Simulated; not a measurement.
Consider this structure.

```
Fe Co
1.0
     3.53570    0.00000    0.00000
     0.00000    3.53570    0.00000
     0.00000    0.00000    3.53570
Fe Co
1 3
Direct
  0.00000 0.00000 0.00000
  0.50000 0.50000 0.00000
  0.50000 0.00000 0.50000
  0.00000 0.50000 0.50000
```

> What crystal do these data define?

The solid is FeCo₃. The structure has Pm-3m (No. 221) symmetry and a primitive cubic lattice. It belongs to the family called Cu₃Au (L1₂) type. Cell content 1 Fe, 3 Co; Z = 1. Fe bonds to twelve Co in a cuboctahedral arrangement at 2.50 Å. The coordination shell of Co holds eight Co and four Fe in a cuboctahedral arrangement (2.50 Å to Co, 2.50 Å to Fe). The bonds build a three-dimensional framework.

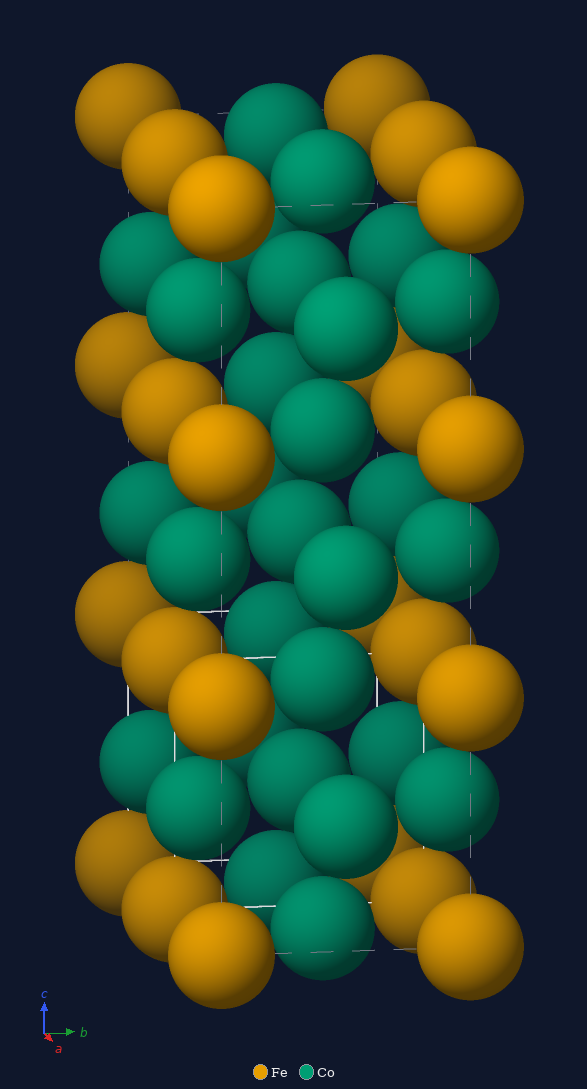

Drawn in the spheres-only manner and seen slightly off an axis. A 2×1×3 array of cells is drawn; the conventional unit cell has the solid edges.

The initial geometry was a structure listed in the Materials Project. The atoms were relaxed in a fixed cell with DFT PBE, scalar-relativistic, plane waves, PAW.

The PBE relaxation behind this (4 atoms in its input) took 4.3 s of wall time on one thread (processor not recorded). Command: `dft run input.yaml --threads 1 --pin off --max-ram 1331MiB --backend cpu --events-out ev --progress --plain --runs-dir out`. The program was a development build.
